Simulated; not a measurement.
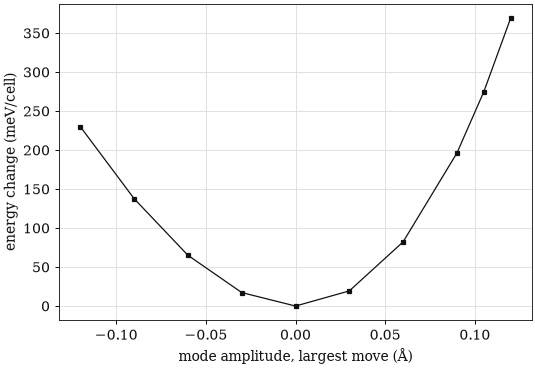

The figure shows the energy change against mode amplitude.

Computed with an electronic-structure code: a normal mode of the cell frozen into a crystal at growing amplitude, by plane-wave density functional theory with PAW datasets, free energies less that of the undisturbed cell, pressure positive in compression; scalar-relativistic. Level: r2SCAN, no spin polarisation.

Question: For which of these solids was it computed?
A. SiC, F-43m (No. 216), 10.3 Å³/atom
B. C, P6_3/mmc (No. 194), 5.6 Å³/atom
C. Si, Ia-3 (No. 206), 18.4 Å³/atom

Answer: A, SiC: energy change from 0.0 meV/cell to 369.4 meV/cell. The others give: Si, energy change from 0.0 meV/cell to 659.8 meV/cell; C, energy change from 0.0 meV/cell to 25658.1 meV/cell.

For C, limits of the calculation: gap closes along the scan on a mesh chosen for the insulator.

For SiC, limits of the calculation: reference crystal is not relaxed.

Cost: 29 of the runs behind this (r2SCAN single point; inputs of 2 to 8 atoms) needed 1.6 to 43 s of wall time each (median 3.5 s), on 1 to 2 threads of various AMD EPYC, Arm Neoverse and Intel Xeon processors. The hosts were shared, so the times are rough. The program was a development build.
